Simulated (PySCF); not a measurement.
# Density-of-states run, with input and output: MoPt (part 2 of 2)

The same run, continued: MoPt (P-6m2, 2 atoms in the cell); Kohn-Sham DFT of a periodic cell in Gaussian orbitals, PBEsol, DZVP-MOLOPT-SR/GTH-PBE, no spin polarisation (PySCF 2.14.0); 11×11×6 k-mesh, fermi-dirac of 0.05 eV. The structure derives from a Materials Project entry.

Geometry of the input (Å; fractional positions):
```
2.8215  0.0000  0.0000
-1.4107  2.4435  0.0000
0.0000  0.0000  4.5271
Pt 0.3333  0.6667  0.5000
Mo 0.6667  0.3333  0.0000
```

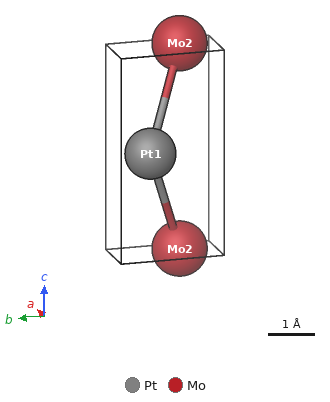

*The structure as given in the input (ball-and-stick view of the cell of the calculation, seen at an oblique angle; atoms are numbered from 1 in the order of the input).*

Log, continued
```
******** PBC SCF flags ********
N kpts (BZ) = 726
N kpts (IBZ) = 64
Exchange divergence treatment (exxdiv) = ewald
    madelung (= occupied orbital energy shift) = 0.053435777668436074
    Total energy shift due to Ewald probe charge = -1/2 * Nelec*madelung = -0.854972442695
DF object = <pyscf.pbc.df.fft.FFTDF object>
XC functionals = pbesol
small_rho_cutoff = 0
Uniform grid, mesh = [27 27 43]
Set gradient conv threshold to 0.000316228
nelec by numeric integration = 31.999999999999574
init E= -185.187914746931
    sigma = 0.00183747  Optimized mu = 0.911157073719  entropy = 0.129882785136
nelec by numeric integration = 31.999999999992223
    Total E(T) = -186.16772157021  Free energy = -186.167960225932  E0 = -186.167840898071
cycle= 1 E= -186.16772157021  delta_E= -0.98  |g|= 24.8  |ddm|= 47.7
    sigma = 0.00183747  Optimized mu = 0.894521479203  entropy = 0.249172512565
nelec by numeric integration = 32.000000000303
    Total E(T) = -156.353359481573  Free energy = -156.35381732859  E0 = -156.353588405082
cycle= 2 E= -156.353359481573  delta_E= 29.8  |g|= 87.2  |ddm|=  171
    sigma = 0.00183747  Optimized mu = 0.828407923007  entropy = 0.315365480685
nelec by numeric integration = 31.999999999960416
    Total E(T) = -187.704998882878  Free energy = -187.705578357488  E0 = -187.705288620183
cycle= 3 E= -187.704998882878  delta_E= -31.4  |g|= 12.5  |ddm|=  166
    sigma = 0.00183747  Optimized mu = 0.803657484295  entropy = 0.18694749273
nelec by numeric integration = 31.99999999996414
    Total E(T) = -188.2327472264  Free energy = -188.23309073681  E0 = -188.232918981605
cycle= 4 E= -188.2327472264  delta_E= -0.528  |g|= 1.33  |ddm|=   15
    sigma = 0.00183747  Optimized mu = 0.825483936895  entropy = 0.37006449898
nelec by numeric integration = 31.999999999966025
    Total E(T) = -188.211997456728  Free energy = -188.212677439143  E0 = -188.212337447936
cycle= 5 E= -188.211997456728  delta_E= 0.0207  |g|= 2.83  |ddm|= 8.11
    sigma = 0.00183747  Optimized mu = 0.817186726359  entropy = 0.203746151434
nelec by numeric integration = 31.999999999967333
    Total E(T) = -188.244648698497  Free energy = -188.245023075938  E0 = -188.244835887217
cycle= 6 E= -188.244648698497  delta_E= -0.0327  |g|= 0.367  |ddm|= 5.63
    sigma = 0.00183747  Optimized mu = 0.816093190981  entropy = 0.247143295901
nelec by numeric integration = 31.99999999996567
    Total E(T) = -188.244961289826  Free energy = -188.245415408218  E0 = -188.245188349022
cycle= 7 E= -188.244961289826  delta_E= -0.000313  |g|= 0.178  |ddm|= 1.41
    sigma = 0.00183747  Optimized mu = 0.816258181606  entropy = 0.235855506045
nelec by numeric integration = 31.999999999965958
    Total E(T) = -188.245091054605  Free energy = -188.245524432022  E0 = -188.245307743313
cycle= 8 E= -188.245091054605  delta_E= -0.00013  |g|= 0.0125  |ddm|= 0.327
    sigma = 0.00183747  Optimized mu = 0.81620697771  entropy = 0.23558685089
nelec by numeric integration = 31.999999999965972
    Total E(T) = -188.245092308532  Free energy = -188.245525192303  E0 = -188.245308750418
cycle= 9 E= -188.245092308532  delta_E= -1.25e-06  |g|= 0.000757  |ddm|= 0.0312
    sigma = 0.00183747  Optimized mu = 0.816206175594  entropy = 0.235536673032
nelec by numeric integration = 31.999999999966
    Total E(T) = -188.245092403689  Free energy = -188.24552519526  E0 = -188.245308799474
cycle= 10 E= -188.245092403689  delta_E= -9.52e-08  |g|= 9.01e-05  |ddm|= 0.00275
    sigma = 0.00183747  Optimized mu = 0.816205147989  entropy = 0.235585028989
nelec by numeric integration = 31.999999999965976
    Total E(T) = -188.245092313915  Free energy = -188.245525194338  E0 = -188.245308754127
Extra cycle  E= -188.245092313915  delta_E= 8.98e-08  |g|= 0.000536  |ddm|= 0.00137
converged SCF energy = -188.245092313915
levels (eV)
k  0.0000  0.0000  0.0000   -76.374 -40.353 -31.396 -31.034 -31.034 -13.419 -12.697 -12.697 12.890 15.817 18.472 18.472 19.731 19.862 19.862 21.507 21.507 22.379 24.322 24.322 30.723
k  0.0000  0.0000  0.5000   -76.373 -40.355 -31.389 -31.034 -31.034 -13.450 -12.697 -12.697 14.068 16.555 17.983 18.331 18.331 19.564 19.564 20.084 22.296 22.296 24.234 24.234 36.742
k  0.0000  0.0000  0.6667   -76.373 -40.355 -31.391 -31.034 -31.034 -13.442 -12.697 -12.697 13.711 16.230 18.358 18.358 18.723 19.645 19.645 20.449 22.066 22.066 24.295 24.295 34.758
k  0.0000  0.0000  0.8333   -76.373 -40.354 -31.394 -31.034 -31.034 -13.426 -12.697 -12.697 13.133 15.923 18.428 18.428 19.503 19.796 19.796 21.584 21.675 21.675 24.334 24.334 32.025
k  0.5455  0.4545  0.0000   -76.358 -40.208 -31.358 -31.314 -31.104 -13.697 -13.281 -12.930 15.541 16.477 16.767 18.714 19.572 20.075 20.527 21.747 24.552 24.745 25.918 28.282 31.058
k  0.5455  0.4545  0.5000   -76.359 -40.208 -31.358 -31.316 -31.104 -13.689 -13.278 -12.932 15.472 16.013 17.053 18.444 19.495 21.068 21.637 22.892 23.076 23.969 25.643 25.956 29.414
k  0.5455  0.4545  0.6667   -76.359 -40.208 -31.358 -31.315 -31.104 -13.691 -13.278 -12.932 15.401 16.160 17.208 18.409 19.248 20.601 21.693 22.776 23.296 24.066 25.952 26.387 29.656
k  0.5455  0.4545  0.8333   -76.359 -40.208 -31.358 -31.314 -31.104 -13.695 -13.280 -12.931 15.469 16.210 17.335 18.555 18.869 20.420 21.405 21.737 24.120 24.580 25.936 27.662 30.315
k  0.6364  0.3636  0.0000   -76.360 -40.231 -31.364 -31.271 -31.093 -13.548 -13.303 -12.894 15.548 16.685 16.865 18.806 18.868 20.112 20.260 21.094 23.517 24.537 24.943 30.405 30.793
k  0.6364  0.3636  0.5000   -76.361 -40.231 -31.363 -31.273 -31.093 -13.541 -13.305 -12.896 15.606 16.242 17.170 18.678 19.547 19.677 20.902 22.237 23.198 23.949 24.600 25.105 31.753
k  0.6364  0.3636  0.6667   -76.361 -40.231 -31.363 -31.272 -31.093 -13.543 -13.304 -12.896 15.509 16.419 17.225 18.581 19.332 19.620 20.988 21.844 23.486 23.490 25.101 26.059 31.364
k  0.6364  0.3636  0.8333   -76.361 -40.231 -31.364 -31.271 -31.093 -13.546 -13.303 -12.895 15.504 16.485 17.295 18.467 19.003 19.793 20.996 21.072 23.472 24.127 25.052 28.315 30.819
k  0.7273  0.2727  0.0000   -76.364 -40.269 -31.374 -31.198 -31.075 -13.339 -13.292 -12.834 15.002 16.658 17.598 18.011 19.144 20.055 20.149 20.613 22.152 23.649 24.499 29.258 30.378
k  0.7273  0.2727  0.5000   -76.365 -40.270 -31.371 -31.199 -31.075 -13.350 -13.287 -12.835 15.611 16.644 17.303 18.429 18.922 19.616 19.956 21.060 23.547 23.604 23.965 24.030 34.936
k  0.7273  0.2727  0.6667   -76.365 -40.270 -31.372 -31.199 -31.075 -13.347 -13.288 -12.835 15.386 16.826 17.288 18.256 19.164 19.442 20.063 21.077 22.727 23.519 24.147 25.440 34.066
k  0.7273  0.2727  0.8333   -76.365 -40.269 -31.373 -31.199 -31.075 -13.342 -13.291 -12.834 15.106 16.739 17.528 18.056 19.227 19.623 20.138 20.932 22.248 23.585 24.400 27.437 32.231
k  0.7273  0.6364  0.0000   -76.355 -40.188 -31.353 -31.261 -31.206 -13.505 -13.306 -13.262 16.483 17.034 17.528 18.062 18.121 20.208 21.307 22.902 23.540 23.699 26.352 27.995 29.397
k  0.7273  0.6364  0.5000   -76.356 -40.188 -31.354 -31.262 -31.207 -13.500 -13.304 -13.254 16.828 16.907 17.510 17.754 18.396 20.284 21.106 21.809 22.483 24.436 27.846 29.686 30.142
k  0.7273  0.6364  0.6667   -76.356 -40.188 -31.353 -31.262 -31.207 -13.501 -13.305 -13.256 16.687 17.196 17.467 17.519 18.431 20.248 21.380 21.961 22.659 24.195 27.966 28.202 31.001
k  0.7273  0.6364  0.8333   -76.355 -40.188 -31.353 -31.261 -31.206 -13.503 -13.306 -13.260 16.565 17.126 17.449 17.753 18.329 20.221 21.346 22.749 23.094 23.774 26.831 28.182 29.803
k  0.7273  0.7273  0.0000   -76.356 -40.196 -31.355 -31.268 -31.181 -13.531 -13.270 -13.214 16.571 16.932 17.500 17.781 18.191 20.275 21.042 22.716 23.214 23.800 26.246 28.611 30.401
k  0.7273  0.7273  0.5000   -76.358 -40.196 -31.355 -31.269 -31.181 -13.525 -13.263 -13.213 16.672 16.737 17.518 18.072 18.286 20.165 21.171 21.530 22.768 24.541 26.388 28.897 30.829
k  0.7273  0.7273  0.6667   -76.357 -40.196 -31.355 -31.269 -31.181 -13.526 -13.265 -13.213 16.636 16.864 17.440 17.889 18.334 20.163 21.279 21.915 22.728 24.093 26.761 28.821 30.755
k  0.7273  0.7273  0.8333   -76.356 -40.196 -31.355 -31.268 -31.181 -13.529 -13.268 -13.214 16.590 17.018 17.352 17.729 18.340 20.230 21.116 22.698 22.901 23.697 26.544 28.803 30.644
k  0.8182  0.1818  0.0000   -76.369 -40.311 -31.385 -31.118 -31.055 -13.378 -13.006 -12.767 13.979 16.471 17.899 18.560 19.273 19.473 20.190 21.113 21.277 22.514 24.433 27.242 30.535
k  0.8182  0.1818  0.5000   -76.369 -40.312 -31.380 -31.119 -31.055 -13.399 -13.004 -12.768 15.026 16.969 17.479 18.183 18.736 19.105 19.640 20.713 22.740 23.016 23.882 24.130 37.667
k  0.8182  0.1818  0.6667   -76.369 -40.311 -31.381 -31.119 -31.055 -13.394 -13.004 -12.768 14.686 16.833 17.728 18.160 19.103 19.110 19.648 20.853 22.257 22.793 24.107 24.828 35.090
k  0.8182  0.1818  0.8333   -76.369 -40.311 -31.384 -31.118 -31.055 -13.383 -13.006 -12.768 14.183 16.579 17.890 18.408 19.176 19.583 19.774 21.029 21.642 22.569 24.357 26.180 32.152
k  0.8182  0.6364  0.0000   -76.356 -40.197 -31.355 -31.289 -31.155 -13.606 -13.271 -13.120 16.347 16.516 17.240 18.315 18.596 20.216 20.700 22.870 23.594 23.985 26.193 28.207 31.253
k  0.8182  0.6364  0.5000   -76.358 -40.197 -31.356 -31.290 -31.156 -13.600 -13.265 -13.120 16.259 16.426 17.272 18.395 19.180 19.538 21.391 22.335 22.805 24.575 25.904 28.442 29.823
k  0.8182  0.6364  0.6667   -76.357 -40.197 -31.356 -31.290 -31.155 -13.601 -13.267 -13.120 16.097 16.762 17.227 18.228 18.883 19.775 21.819 21.943 23.153 24.063 26.497 27.946 30.486
k  0.8182  0.6364  0.8333   -76.357 -40.197 -31.355 -31.289 -31.155 -13.605 -13.270 -13.120 16.163 16.696 17.402 18.017 18.728 20.016 21.128 22.766 23.492 23.718 26.441 28.053 31.464
k  0.8182  0.7273  0.0000   -76.359 -40.217 -31.360 -31.263 -31.135 -13.518 -13.290 -13.049 16.398 16.813 17.103 17.815 18.427 20.406 20.521 22.157 22.573 24.069 25.744 30.285 31.319
k  0.8182  0.7273  0.5000   -76.360 -40.217 -31.360 -31.265 -31.135 -13.512 -13.288 -13.050 16.333 16.502 17.347 18.353 18.662 19.704 21.311 21.340 23.034 24.442 24.778 26.912 32.069
k  0.8182  0.7273  0.6667   -76.360 -40.217 -31.360 -31.264 -31.135 -13.513 -13.288 -13.050 16.242 16.758 17.195 18.170 18.685 19.731 21.235 21.726 22.868 23.542 25.927 27.369 31.546
k  0.8182  0.7273  0.8333   -76.359 -40.217 -31.360 -31.264 -31.135 -13.516 -13.289 -13.049 16.298 16.920 17.075 17.848 18.587 20.036 20.885 22.101 22.601 23.748 25.916 29.302 30.753
k  0.8182  0.8182  0.0000   -76.362 -40.249 -31.369 -31.218 -31.103 -13.361 -13.320 -12.937 15.717 17.131 17.305 17.343 18.701 20.343 20.663 21.075 21.693 24.220 24.674 30.417 30.531
k  0.8182  0.8182  0.5000   -76.363 -40.250 -31.367 -31.220 -31.103 -13.356 -13.326 -12.938 16.213 16.664 17.260 17.866 19.079 19.685 20.524 20.730 23.156 23.912 24.317 25.174 34.757
k  0.8182  0.8182  0.6667   -76.363 -40.249 -31.367 -31.219 -31.103 -13.358 -13.324 -12.938 16.015 16.843 17.304 17.672 19.065 19.822 20.454 20.906 22.694 23.429 25.031 26.051 34.027
k  0.8182  0.8182  0.8333   -76.363 -40.249 -31.368 -31.219 -31.103 -13.360 -13.321 -12.937 15.796 17.027 17.363 17.410 18.836 20.317 20.383 21.048 21.963 23.906 24.846 28.208 32.454
Mulliken charges [-0.26799  0.26799]
    7.20    0.0000
    7.70    0.0000
    8.20    0.0000
    8.70    0.0000
    9.20    0.0000
    9.70    0.0000
   10.20    0.0000
   10.70    0.0000
   11.20    0.0000
   11.70    0.0000
   12.20    0.0000
   12.70    0.0038
   13.20    0.0895
   13.70    0.1195
   14.20    0.2045
   14.70    0.3523
   15.20    0.4367
   15.70    1.6611
   16.20    1.9188
   16.70    3.0428
   17.20    3.5814
   17.70    1.6926
   18.20    2.4929
   18.70    2.8459
   19.20    2.4670
   19.70    2.8456
   20.20    2.1572
   20.70    1.8603
   21.20    2.2371
   21.70    1.8209
   22.20    1.4490
   22.70    2.1378
   23.20    1.3318
   23.70    2.2748
   24.20    2.5319
   24.70    1.2316
   25.20    0.6291
   25.70    0.9089
   26.20    0.8498
   26.70    0.5344
   27.20    0.4478
   27.70    0.2828
   28.20    0.8864
   28.70    0.3550
   29.20    0.3375
   29.70    0.3495
   30.20    0.5544
   30.70    0.9043
   31.20    0.4303
   31.70    0.4982
   32.20    0.9892
```

Key numbers

- outcome: converged
- space group (tolerance 0.01 Å): P-6m2 (187)
- electrons treated: 32
- free energy: −5122.4217 eV
- total energy: −5122.4099 eV
- Fermi energy of the self-consistent step: 22.210 eV
- gap on the k-point mesh: none (metallic)
- hardware: 4 threads of Intel Xeon @ 2.50GHz (Skylake/Cascade Lake), 189 GiB of memory available, shared host
- wall time: 49 min (CPU time 3 h)
- peak memory: 5.5 GiB

Remarks

Spin–orbit coupling is left out, which matters for Pt.
